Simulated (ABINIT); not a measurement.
**LaSb: optical-spectrum calculation (part 1 of 2)**

The run: optical-spectrum calculation of LaSb (2 atoms in the cell). Method and program: Kohn-Sham DFT of a periodic cell, LDA, HGH LDA semicore, no spin polarisation (ABINIT 10.8.3).

The structure derives from an entry of the Crystallography Open Database.

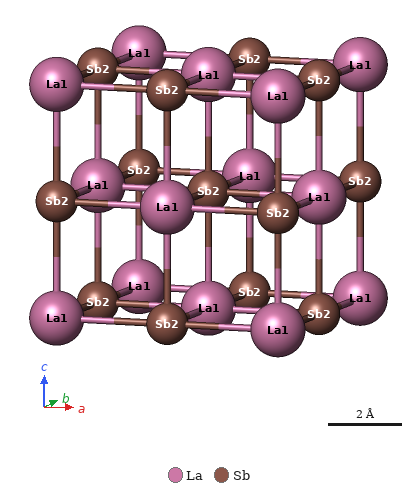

**Figure 1.** The structure as given in the input (ball-and-stick view of the cell 4 times as large as that of the calculation, set on its symmetry axes, seen slightly off an axis; atoms are numbered from 1 in the order of the input). An atom can appear more than once, as a periodic image. Near neighbours in the periodic cell (some may lie outside the picture): La has 6 Sb at 3.25 Å; Sb has 6 La at 3.25 Å.

Key numbers

```tsv
quantity	value
outcome	converged
space group (tolerance 0.01 Å)	Fm-3m (225)
electrons treated	16
free energy	−1019.1362 eV
Fermi energy	2.958 eV
pressure	−2.42 GPa
largest force (length of the vector)	under 0.001 eV/Å
hardware	1 thread of Arm Neoverse V1, 112 GiB of memory available, shared host
wall time	5.1 min
peak memory	1 GiB
```

Remarks

Points of doubt noted for this run: no intraband term.

Input file
```
# Datasets
ndtset 3

# Pseudopotentials
pp_dirpath "./"
pseudos "La_sc.hgh, Sb.hgh"

# Structure
acell 3*1.0 Angstrom
rprim
     0.0000000000     3.2450000000     3.2450000000
     3.2450000000     0.0000000000     3.2450000000
     3.2450000000     3.2450000000     0.0000000000
ntypat 2
znucl 57 51
natom 2
typat 1 2
xred
            0.0            0.0            0.0
            1/2            1/2            1/2

# Plane-wave basis
ecut 31.0

# k points
ngkpt 6 6 6
nshiftk 4
shiftk
     0.5000000000     0.5000000000     0.5000000000
     0.5000000000     0.0000000000     0.0000000000
     0.0000000000     0.5000000000     0.0000000000
     0.0000000000     0.0000000000     0.5000000000
istwfk *1

# Exchange and correlation
ixc 7

# Bands and occupations
occopt 3
tsmear 0.05 eV

# SCF cycle
nstep 80

# Output
iomode 3
prteig 0
prtebands 0

# Dataset 1: ground state
nband1 15
tolvrs1 1.0e-12
prtden1 1
prtwf1 0
kptopt1 1

# Dataset 2: empty bands at fixed density
iscf2 -3
getden2 1
nband2 18
nbdbuf2 4
tolwfr2 1.0e-12
nstep2 120
prtden2 0
kptopt2 1

# Dataset 3: wave functions and velocity matrix elements in the full zone
optdriver3 8
wfk_task3 "wfk_optics_fullbz"
getwfk3 2
nband3 14
kptopt3 1
prtevk3 1
inclvkb3 2
```

File optic.abi
```
&FILES
 ddkfile_1 = 'runo_DS3_1_EVK.nc',
 ddkfile_2 = 'runo_DS3_2_EVK.nc',
 ddkfile_3 = 'runo_DS3_3_EVK.nc',
 wfkfile = 'runo_DS3_WFK.nc'
/
&PARAMETERS
 broadening = 0.003675,
 domega = 0.002,
 maxomega = 0.8,
 scissor = 0.000000,
 tolerance = 0.002
/
&COMPUTATIONS
 num_lin_comp = 1,
 lin_comp = 11,
 num_nonlin_comp = 0
/
```

Command:
```bash
abinit run.abi > log 2>&1
optic optic.abi > optic.log 2>&1
```

The program's output
```
.Version 10.8.3 of ABINIT
 DATASET    1 : space group Fm -3 m (#225); Bravais cF (face-center cubic)
================================================================================
 Values of the parameters that define the memory need for DATASET  1.
     intxc =       0    ionmov =       0      iscf =       7    lmnmax =       7
     lnmax =       7     mgfft =      45  mpssoang =       4    mqgrid =    3001
     natom =       2  nloc_mem =       1    nspden =       1   nspinor =       1
    nsppol =       1      nsym =      48    n1xccc =       0    ntypat =       2
    occopt =       3   xclevel =       1
       mpw =        3822          nfft =       91125          nkpt =          28
================================================================================
================================================================================

 DATASET    2 : space group Fm -3 m (#225); Bravais cF (face-center cubic)
================================================================================
 Values of the parameters that define the memory need for DATASET  2.
     intxc =       0    ionmov =       0      iscf =      -3    lmnmax =       7
     lnmax =       7     mgfft =      45  mpssoang =       4    mqgrid =    3001
     natom =       2  nloc_mem =       1    nspden =       1   nspinor =       1
    nsppol =       1      nsym =      48    n1xccc =       0    ntypat =       2
    occopt =       3   xclevel =       1
       mpw =        3822          nfft =       91125          nkpt =          28
================================================================================
================================================================================

 DATASET    3 : space group Fm -3 m (#225); Bravais cF (face-center cubic)
================================================================================
 Values of the parameters that define the memory need for DATASET  3.
     intxc =       0    ionmov =       0      iscf =       7    lmnmax =       7
     lnmax =       7     mgfft =      45  mpssoang =       4    mqgrid =    3001
     natom =       2  nloc_mem =       1    nspden =       1   nspinor =       1
    nsppol =       1      nsym =      48    n1xccc =       0    ntypat =       2
    occopt =       3   xclevel =       1
       mpw =        3822          nfft =       91125          nkpt =          28
================================================================================
================================================================================

--------------------------------------------------------------------------------
------------- Echo of variables that govern the present computation ------------
--------------------------------------------------------------------------------
 -outvars: echo values of preprocessed input variables --------
            acell      1.8897261259E+00  1.8897261259E+00  1.8897261259E+00 Bohr
              amu      1.38905500E+02  1.21753000E+02
             ecut      3.10000000E+01 Hartree
           getden1          0
           getden2          1
           getden3          0
           getwfk1          0
           getwfk2          0
           getwfk3          2
             iscf1          7
             iscf2         -3
             iscf3          7
              ixc           7
           jdtset        1    2    3
         kptrlatt        6   -6    6     -6    6    6     -6   -6    6
          kptrlen      7.35859353E+01
            natom           2
            nband1         15
            nband2         18
            nband3         14
           nbdbuf1          0
           nbdbuf2          4
           nbdbuf3          0
           ndtset           3
            ngfft          45      45      45
             nkpt          28
            nstep1         80
            nstep2        120
            nstep3         80
             nsym          48
           ntypat           2
           occopt           3
        optdriver1          0
        optdriver2          0
        optdriver3          8
           prtden1          1
           prtden2          0
           prtden3          1
        prtebands           0
           prteig           0
           prtevk1          0
           prtevk2          0
           prtevk3          1
            prtwf1          0
            prtwf2          1
            prtwf3          1
            rprim      0.0000000000E+00  3.2450000000E+00  3.2450000000E+00
                       3.2450000000E+00  0.0000000000E+00  3.2450000000E+00
                       3.2450000000E+00  3.2450000000E+00  0.0000000000E+00
           shiftk      5.00000000E-01  5.00000000E-01  5.00000000E-01
          spgroup         225
           tolvrs1     1.00000000E-12
           tolvrs2     0.00000000E+00
           tolvrs3     0.00000000E+00
           tolwfr1     0.00000000E+00
           tolwfr2     1.00000000E-12
           tolwfr3     0.00000000E+00
           tsmear      1.83746611E-03 Hartree
            typat      1  2
         wfk_task1          0
         wfk_task2          0
         wfk_task3          7
           xangst      0.0000000000E+00  0.0000000000E+00  0.0000000000E+00
                       3.2450000000E+00  3.2450000000E+00  3.2450000000E+00
            xcart      0.0000000000E+00  0.0000000000E+00  0.0000000000E+00
                       6.1321612786E+00  6.1321612786E+00  6.1321612786E+00
             xred      0.0000000000E+00  0.0000000000E+00  0.0000000000E+00
                       5.0000000000E-01  5.0000000000E-01  5.0000000000E-01
            znucl       57.00000   51.00000

================================================================================

 chkinp: Checking input parameters for consistency, jdtset=   1.

 chkinp: Checking input parameters for consistency, jdtset=   2.

 chkinp: Checking input parameters for consistency, jdtset=   3.

================================================================================
== DATASET  1 ==================================================================

--- !DatasetInfo
iteration_state: {dtset: 1, }
dimensions: {natom: 2, nkpt: 28, mband: 15, nsppol: 1, nspinor: 1, nspden: 1, mpw: 3822, }
cutoff_energies: {ecut:  31.0, pawecutdg:  -1.0, }
electrons: {nelect:   1.60000000E+01, charge:   0.00000000E+00, occopt:   3.00000000E+00, tsmear:   1.83746611E-03, }
meta: {optdriver: 0, ionmov: 0, optcell: 0, iscf: 7, paral_kgb: 0, }
...

 Exchange-correlation functional for the present dataset will be:
  LDA: Perdew-Wang 92 LSD fit to Ceperley-Alder data - ixc=7
  J.P.Perdew and Y.Wang, PRB 45, 13244 (1992)

 Real(R)+Recip(G) space primitive vectors, cartesian coordinates (Bohr,Bohr^-1):
 R(1)=  0.0000000  6.1321613  6.1321613  G(1)= -0.0815373  0.0815373  0.0815373
 R(2)=  6.1321613  0.0000000  6.1321613  G(2)=  0.0815373 -0.0815373  0.0815373
 R(3)=  6.1321613  6.1321613  0.0000000  G(3)=  0.0815373  0.0815373 -0.0815373
 Unit cell volume ucvol=  4.6118025E+02 bohr^3
 Angles (23,13,12)=  6.00000000E+01  6.00000000E+01  6.00000000E+01 degrees

 getcut: wavevector=  0.0000  0.0000  0.0000  ngfft=  45  45  45
         ecut(hartree)=     31.000   => boxcut(ratio)=   2.02432

--- Pseudopotential description ------------------------------------------------
- pspini: atom type   1  psp file is ./La_sc.hgh
  57.00000  11.00000     10605                znucl, zion, pspdat
    3    1    3    0      2001   0.00000      pspcod,pspxc,lmax,lloc,mmax,r2well

 pspatm : COMMENT -
  the projectors are not normalized,
  so that the KB energies are not consistent with
  definition in PRB44, 8503 (1991).
  However, this does not influence the results obtained hereafter.

- pspini: atom type   2  psp file is ./Sb.hgh
  51.00000   5.00000     10605                znucl, zion, pspdat
    3    1    2    0      2001   0.00000      pspcod,pspxc,lmax,lloc,mmax,r2well

 pspatm : COMMENT -
  the projectors are not normalized,
  so that the KB energies are not consistent with
  definition in PRB44, 8503 (1991).
  However, this does not influence the results obtained hereafter.

   1.43475000E+03                                ecore*ucvol(ha*bohr**3)
--------------------------------------------------------------------------------

================================================================================

--- !BeginCycle
iteration_state: {dtset: 1, }
solver: {iscf: 7, nstep: 80, nline: 4, wfoptalg: 0, }
tolerances: {tolvrs: 1.00E-12, }
...

     iter   Etot(hartree)      deltaE(h)  residm     vres2
 ETOT  1  -37.100082537152    -3.710E+01 8.273E-02 3.582E+03
 ETOT  2  -37.450690716855    -3.506E-01 2.992E-02 1.419E+01
 ETOT  3  -37.452379209652    -1.688E-03 5.804E-03 1.397E+00
 ETOT  4  -37.452536178033    -1.570E-04 4.903E-03 8.914E-02
 ETOT  5  -37.452558848258    -2.267E-05 1.496E-03 1.184E-02
 ETOT  6  -37.452562455127    -3.607E-06 2.066E-03 2.042E-03
 ETOT  7  -37.452563190644    -7.355E-07 9.252E-04 2.386E-04
 ETOT  8  -37.452563322487    -1.318E-07 8.202E-04 1.745E-05
 ETOT  9  -37.452563342677    -2.019E-08 4.654E-04 1.955E-05
 ETOT 10  -37.452563349341    -6.664E-09 4.368E-04 9.538E-08
 ETOT 11  -37.452563350099    -7.577E-10 2.184E-04 7.065E-07
 ETOT 12  -37.452563350370    -2.709E-10 2.148E-04 4.791E-09
 ETOT 13  -37.452563350407    -3.766E-11 1.457E-04 7.255E-09
 ETOT 14  -37.452563350417    -9.237E-12 1.082E-04 6.343E-10
 ETOT 15  -37.452563350418    -1.315E-12 1.224E-04 6.536E-11
 ETOT 16  -37.452563350418    -5.684E-14 8.606E-05 6.296E-11
 ETOT 17  -37.452563350419    -1.002E-12 9.848E-05 2.716E-11
 ETOT 18  -37.452563350419     1.421E-13 6.679E-05 1.282E-09
 ETOT 19  -37.452563350420    -8.811E-13 7.659E-05 1.313E-10
 ETOT 20  -37.452563350420    -7.105E-15 5.059E-05 8.297E-11
 ETOT 21  -37.452563350418     1.478E-12 5.806E-05 2.498E-11
 ETOT 22  -37.452563350419    -9.877E-13 3.761E-05 6.437E-12
 ETOT 23  -37.452563350419    -1.563E-13 4.319E-05 6.352E-13

 At SCF step   23       vres2   =  6.35E-13 < tolvrs=  1.00E-12 =>converged.
```
